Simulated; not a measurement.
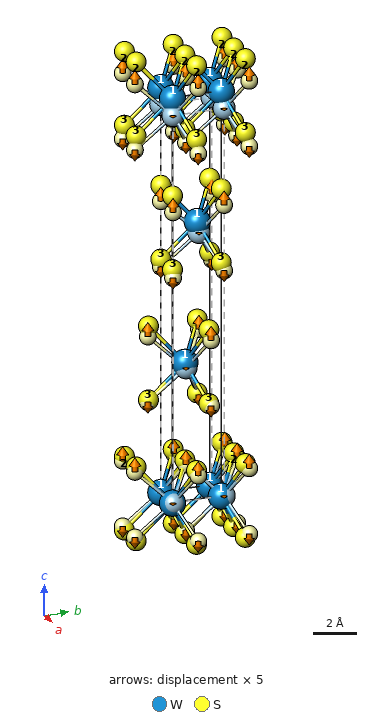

Solid WS2 (set up in R3m) in its unrelaxed database cell, drawn pale, and a changed version of it, drawn solid. The orange arrows show how the atoms are displaced (without the part that the change of the cell carries along), magnified 5 times. Besides, the cell is strained by +4.5 % along c and −4.5 % across it (volume −4.7 %). A ball-and-stick model of the conventional cell (3 times the calculation's cell), seen slightly off an axis. Lengths and directions refer to the drawn axes.

Method: DFT PBEsol, scalar-relativistic, plane waves, PAW. (plane-wave cutoff 420 eV; k-point mesh 12 × 12 × 12; occupations gaussian; smearing width 0.02 eV; no spin polarisation)

Describe the displacements and the computed response.

Answer. Atoms are displaced by up to 0.14 Å (root mean square over those that move 0.10 Å) relative to the cell: S2 0.14 Å along +c, W1 0.03 Å along −c. No relaxation follows. The energy rises by 192 meV per atom. The pressure goes from −0.6 to −5.1 GPa. The principal stresses (compression positive) are −26.4 GPa along c and 5.6 GPa across it. The largest force is 2.8 eV/Å, on S2, along −c. The forces point straight back along the displacements (cosine −1.00). The gap on the k-mesh goes from 0.97 to 0.83 eV. Among the bonded contacts that change: S–W 2.391 → 2.493 Å, S–W 2.415 → 2.460 Å. The space group stays R3m (No. 160).

Of two timed runs behind this (PBEsol single point; inputs of 3 atoms), the shorter took 12 s of wall time and the longer 15 s, on one thread (processor not recorded). The program was a development build.
